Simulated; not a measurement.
**ScPt: a changed input and its effect**

System: ScPt (Pm-3m, 2 atoms in the cell).
Method of the first run: Kohn-Sham DFT of a periodic cell, PBE, built-in PAW, no spin polarisation.

The structure derives from an entry of the Crystallography Open Database. Text and figures count atoms from 1; the logs count them from 0 in places.

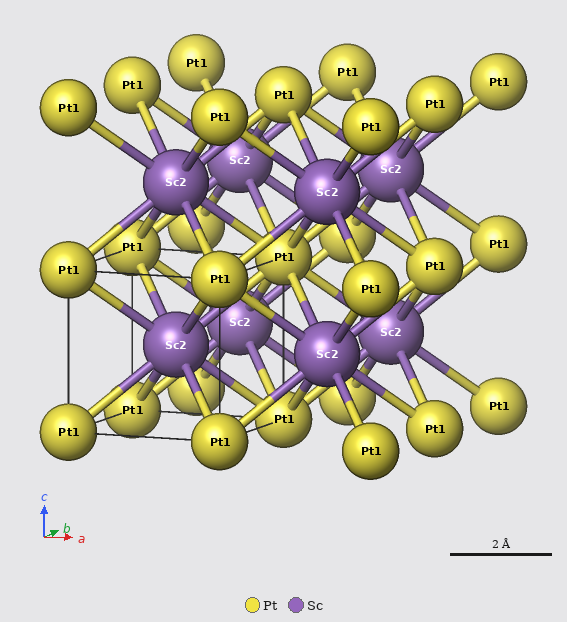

The structure as given in the input (ball-and-stick view of the cell of the calculation, repeated 2 × 2 × 2, seen slightly off an axis; atoms are numbered from 1 in the order of the input). An atom can appear more than once, as a periodic image.

## The input, the first run
```yaml
crystal:
  lattice:
    - [3.27, 0.0, 0.0]
    - [0.0, 3.27, 0.0]
    - [0.0, 0.0, 3.27]
  atoms:
    - { symbol: Pt, position: [0.0, 0.0, 0.0] }
    - { symbol: Sc, position: [0.5, 0.5, 0.5] }
hamiltonian:
  xc: pbe
  pseudopotentials: { kind: paw }
kpoints:
  mp_grid: { grid: [8, 8, 8] }
scf:
  occupations: { method: fermi_dirac, width: 0.05 }
output:
  forces: true
  stress: true
  eigenvalues: true
relax:
  f_tol: 0.01
  max_steps: 40
  cell: { stress_tol: 0.05 }
```

Command:
```bash
dft run input.yaml --threads 2 --pin off --max-ram 5632MiB --backend cpu --events-out ev --progress --plain --runs-dir out
```

Hardware: 2 threads of Arm Neoverse V2, 24 GiB of memory available, shared host.

## Output, shortened to warnings, some set-up lines, iterations and results (the first run)
```
Basis set: ecut = 420 eV, 691 PW (Γ), exchange–correlation on 48×48×48 points (8 copies of the dense FFT grid, shifted against one another)
Symmetry: 48 space group operations
k-points: 35 of 512
Initial density: superposition of atomic densities (neutral atoms: chi_scale 0, normalization atom), corrected by the library's trained network
[...]
SCF iter   1: F=—  HF=-14661.248335 eV  |F-HF|=—  |Δ(HF+E_count)|=         —  Δρ=4.87e-3  dr2=1.21e-2  ethr=1.77e-3  ⟨swp⟩=4.4  Hψ=2619  notcnv=0
SCF iter   2: F=—  HF=-14661.247601 eV  |F-HF|=—  |Δ(HF+E_count)|=   7.33e-4  Δρ=2.92e-3  dr2=4.60e-3  ethr=4.17e-5  ⟨swp⟩=1.3  Hψ=960  notcnv=0
SCF iter   3: F=—  HF=-14661.246918 eV  |F-HF|=—  |Δ(HF+E_count)|=   6.83e-4  Δρ=3.64e-4  dr2=7.27e-5  ethr=1.59e-5  ⟨swp⟩=2.0  Hψ=783  notcnv=0
SCF iter   4: F=—  HF=-14661.246899 eV  |F-HF|=—  |Δ(HF+E_count)|=   1.93e-5  Δρ=7.31e-5  dr2=1.40e-6  ethr=2.51e-7  ⟨swp⟩=2.0  Hψ=867  notcnv=0
SCF iter   5: F=-14661.246899 eV  HF=-14661.246899 eV  |F-HF|=5.04e-9  |Δ(HF+E_count)|=   4.69e-8  Δρ=5.71e-6  dr2=8.46e-9  ethr=4.82e-9  ⟨swp⟩=2.6  Hψ=1106  notcnv=0
[... 32 lines ...]
SCF iter   4: F=—  HF=-14661.260701 eV  |F-HF|=—  |Δ(HF+E_count)|=   9.56e-9  Δρ=1.15e-6  dr2=7.16e-11  ethr=9.01e-12  ⟨swp⟩=3.0  Hψ=1188  notcnv=0
SCF iter   5: F=-14661.260701 eV  HF=-14661.260701 eV  |F-HF|=3.64e-12  |Δ(HF+E_count)|=  6.55e-10  Δρ=7.49e-8  dr2=9.05e-13  ethr=1.00e-12  ⟨swp⟩=1.0  Hψ=665  notcnv=0
SCF iter   6: F=-14661.260701 eV  HF=-14661.260701 eV  |F-HF|=3.64e-12  |Δ(HF+E_count)|=  3.64e-12  Δρ=1.68e-8  dr2=1.36e-13  ethr=1.00e-12  ⟨swp⟩=3.0  Hψ=2228  notcnv=0
SCF 5 converged in 6 iterations: F = -14661.260701 eV  dr2 = 1.36e-13
relax step   5: F+E_penalty+E_count = -14661.26070100 eV  Δ(F+E_penalty+E_count) = -3.154e-4 eV  max|allowed force component| = 2.445e-29 eV/Å  Δτ_max = 0.0000 Å  P = -0.011 …
basis re-selected at this cell: Δ(F+E_penalty+E_count) = -3.154e-4 eV, ΔP = -0.006 GPa vs the last step (what re-selecting the basis moved, of the pressure what is left beyond the Pulay correction that the steps carried, after the strain that the cell walked since its last selection, with what the …
SCF converged after 6 iterations
Free energy (F): -14661.260701 eV
Harris-Foulkes:  -14661.260701 eV  (|F-HF|=3.64e-12)
Internal energy: -14661.247346 eV  (E = F + TS)
E sigma→0 (E₀):  -14661.254024 eV
Entropy (-TS):   -0.013355 eV (-6.677 meV/atom)
Fermi energy:    16.694135 eV
--- Per-component energies (eV) ---
  E_band       = -348.684859
  E_kinetic    = 900.590776
  E_local      = -2549.643332  (includes V_loc(G=0)·N_el)
  E_nonlocal   = 280.030694
  E_hartree    = 929.799960
  E_xc         = -367.951084
  E_vxc        = -434.359616  (∫ρ·V_xc dr)
  E_paw        = -10409.170558  (= ΣΔE_a)
  E_vpaw       = -404.903508  (= ΣTr[D̂ρ^β])
  E_aug_tail   = 0.000194  (compensation charges beyond the density's cutoff)
  E_ewald      = -3444.903993
  E_smearing   = -0.013355  (= −TS)
  E_closure    = -0.000000  (closes the sum)
  Σ components = -14661.260701   (vs F -14661.260701, Δ=0.00e0)
--- Forces (eV/Å), atoms counted from 1 ---
  atom   1  Pt     0.00000000    -0.00000000     0.00000000
  atom   2  Sc     0.00000000    -0.00000000    -0.00000000
  max |Σ_I F_I| component: 5.21e-29 eV/Å
--- Stress (GPa, compression-positive) ---
       -0.011359      -0.000000       0.000000
       -0.000000      -0.011359       0.000000
        0.000000       0.000000      -0.011359
  P = ⅓ Tr σ = -0.0114 GPa (-0.114 kbar)
--- Relaxed structure (4 steps of the walk, 3 accepted, 1 SCFs on fresh bases) ---
  F+E_penalty+E_count = -14661.26070100 eV   max|allowed force component| = 2.445e-29 eV/Å   (the final SCF, on the basis selected at the relaxed cell)
  cell:  # Å, volume = 36.0197 Å³
    - [3.3025306025335475, 3.4506244836937973e-34, 3.4506244836937973e-34]
    - [3.4506244836937973e-34, 3.3025306025335475, -6.419766481290786e-35]
    - [3.4506244836937973e-34, -6.419766481290786e-35, 3.3025306025335475]
  atoms:
    - { symbol: Pt, position: [-6.91900044502888e-47, -2.2319356274286713e-48, 2.809005812815319e-96] }
    - { symbol: Sc, position: [0.49999999999999994, 0.49999999999999994, 0.49999999999999994] }
```

For the second run the input was changed thus:
```diff
+  dispersion: d3bj
+  write_density: true
+  write_potential: true
+  elf: true
+  volumetric_format: npy
```

Predict how the results change.

The total energies belong to different models, so their difference says nothing on which is more stable or more accurate. The volume per atom goes from 18.01 to 17.31 Å³. The SCF takes 28 iterations over all geometry steps against 32.

## Output, shortened to warnings, some set-up lines, iterations and results (the second run)
```
Basis set: ecut = 420 eV, 691 PW (Γ), exchange–correlation on 48×48×48 points (8 copies of the dense FFT grid, shifted against one another)
Symmetry: 48 space group operations
k-points: 35 of 512
Initial density: superposition of atomic densities (neutral atoms: chi_scale 0, normalization atom), corrected by the library's trained network
[...]
SCF iter   1: F=—  HF=-14662.457763 eV  |F-HF|=—  |Δ(HF+E_count)|=         —  Δρ=4.87e-3  dr2=1.21e-2  ethr=1.77e-3  ⟨swp⟩=4.4  Hψ=2619  notcnv=0
SCF iter   2: F=—  HF=-14662.457030 eV  |F-HF|=—  |Δ(HF+E_count)|=   7.33e-4  Δρ=2.92e-3  dr2=4.60e-3  ethr=4.17e-5  ⟨swp⟩=1.3  Hψ=960  notcnv=0
SCF iter   3: F=—  HF=-14662.456346 eV  |F-HF|=—  |Δ(HF+E_count)|=   6.83e-4  Δρ=3.64e-4  dr2=7.27e-5  ethr=1.59e-5  ⟨swp⟩=2.0  Hψ=783  notcnv=0
SCF iter   4: F=—  HF=-14662.456327 eV  |F-HF|=—  |Δ(HF+E_count)|=   1.93e-5  Δρ=7.31e-5  dr2=1.40e-6  ethr=2.51e-7  ⟨swp⟩=2.0  Hψ=867  notcnv=0
SCF iter   5: F=-14662.456327 eV  HF=-14662.456327 eV  |F-HF|=5.04e-9  |Δ(HF+E_count)|=   4.69e-8  Δρ=5.71e-6  dr2=8.46e-9  ethr=4.82e-9  ⟨swp⟩=2.6  Hψ=1106  notcnv=0
[... 26 lines ...]
SCF iter   7: F=-14662.457996 eV  HF=-14662.457996 eV  |F-HF|=3.64e-12  |Δ(HF+E_count)|=    0.00e0  Δρ=1.69e-9  dr2=1.50e-15  ethr=1.00e-12  ⟨swp⟩=1.0  Hψ=665  notcnv=0
SCF iter   8: F=-14662.457996 eV  HF=-14662.457996 eV  |F-HF|=1.82e-12  |Δ(HF+E_count)|=  5.46e-12  Δρ=2.91e-10  dr2=3.77e-17  ethr=1.00e-12  ⟨swp⟩=1.0  Hψ=665  notcnv=0
SCF iter   9: F=-14662.457996 eV  HF=-14662.457996 eV  |F-HF|=3.64e-12  |Δ(HF+E_count)|=  1.82e-12  Δρ=4.35e-11  dr2=7.60e-19  ethr=1.00e-12  ⟨swp⟩=1.0  Hψ=1471  notcnv=0
SCF 4 converged in 9 iterations: F = -14662.457996 eV  dr2 = 7.60e-19
relax step   4: F+E_penalty+E_count = -14662.45799610 eV  Δ(F+E_penalty+E_count) = +1.084e-4 eV  max|allowed force component| = 1.104e-29 eV/Å  Δτ_max = 0.0000 Å  P = -0.040 …
basis re-selected at this cell: Δ(F+E_penalty+E_count) = +1.084e-4 eV, ΔP = +0.002 GPa vs the last step (what re-selecting the basis moved, of the pressure what is left beyond the Pulay correction that the steps carried, after the strain that the cell walked since its last selection, with what the …
SCF converged after 9 iterations
Free energy (F): -14662.457996 eV
Harris-Foulkes:  -14662.457996 eV  (|F-HF|=3.64e-12)
Internal energy: -14662.444384 eV  (E = F + TS)
E sigma→0 (E₀):  -14662.451190 eV
Entropy (-TS):   -0.013612 eV (-6.806 meV/atom)
Fermi energy:    17.543511 eV
--- Per-component energies (eV) ---
  E_band       = -326.854434
  E_kinetic    = 902.717554
  E_local      = -2481.474823  (includes V_loc(G=0)·N_el)
  E_nonlocal   = 280.257711
  E_hartree    = 906.182786
  E_xc         = -368.732464
  E_vxc        = -435.425797  (∫ρ·V_xc dr)
  E_paw        = -10409.421270  (= ΣΔE_a)
  E_vpaw       = -405.294850  (= ΣTr[D̂ρ^β])
  E_aug_tail   = 0.000198  (compensation charges beyond the density's cutoff)
  E_ewald      = -3490.751961
  E_disp       = -1.222116  (pairwise vdW)
  E_smearing   = -0.013612  (= −TS)
  E_closure    = 0.000000  (closes the sum)
  Σ components = -14662.457996   (vs F -14662.457996, Δ=0.00e0)
--- Forces (eV/Å), atoms counted from 1 ---
  atom   1  Pt     0.00000000    -0.00000000     0.00000000
  atom   2  Sc    -0.00000000     0.00000000    -0.00000000
  max |Σ_I F_I| component: 2.00e-29 eV/Å
--- Stress (GPa, compression-positive) ---
       -0.040140       0.000000       0.000000
        0.000000      -0.040140      -0.000000
        0.000000      -0.000000      -0.040140
  P = ⅓ Tr σ = -0.0401 GPa (-0.401 kbar)
--- Relaxed structure (3 steps of the walk, 2 accepted, 1 SCFs on fresh bases) ---
  F+E_penalty+E_count = -14662.45799610 eV   max|allowed force component| = 1.104e-29 eV/Å   (the final SCF, on the basis selected at the relaxed cell)
  cell:  # Å, volume = 34.6190 Å³
    - [3.259154757412633, -6.419766481290786e-35, -6.419766481290786e-35]
    - [0.0, 3.259154757412633, 3.209883240645393e-35]
    - [-6.419766481290786e-35, 3.209883240645393e-35, 3.259154757412633]
  atoms:
    - { symbol: Pt, position: [-7.030597226400314e-47, -2.6783227529144055e-47, 2.2319356274286713e-48] }
    - { symbol: Sc, position: [0.49999999999999994, 0.49999999999999994, 0.49999999999999994] }
```

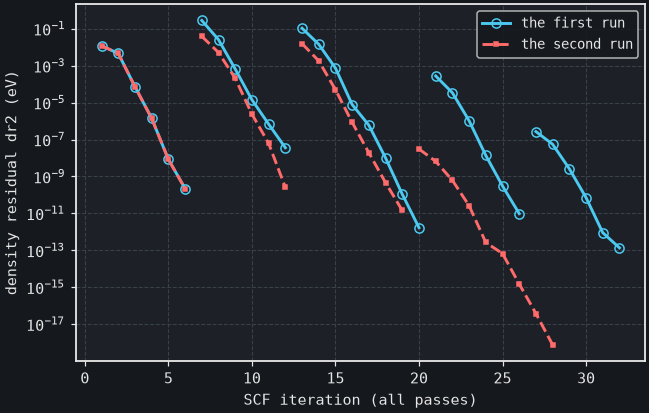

Convergence of the two runs: density residual dr2 against the SCF iteration. A break in a curve parts two SCF passes. The first run takes 32 iterations in all, and the second run takes 28.

## The two runs side by side

| quantity | the first run | the second run |
| --- | --- | --- |
| outcome | converged | converged |
| free energy per atom (eV) | −7330.6304 | −7331.2290 |
| energy per atom, smearing taken to zero (eV) | −7330.6270 | −7331.2256 |
| gap on the mesh (eV) | 0.00 | 0.00 |
| pressure (GPa) | −0.01 | −0.04 |
| volume per atom (Å³) | 18.01 | 17.31 |
| largest force (eV/Å) | 0.000 | 0.000 |
| SCF iterations | 32 | 28 |
| irreducible k-points | 35 | 35 |
| wall time (shared host) | 4 s | 3.4 s |

For both runs: Spin–orbit coupling is left out, which matters for Pt.
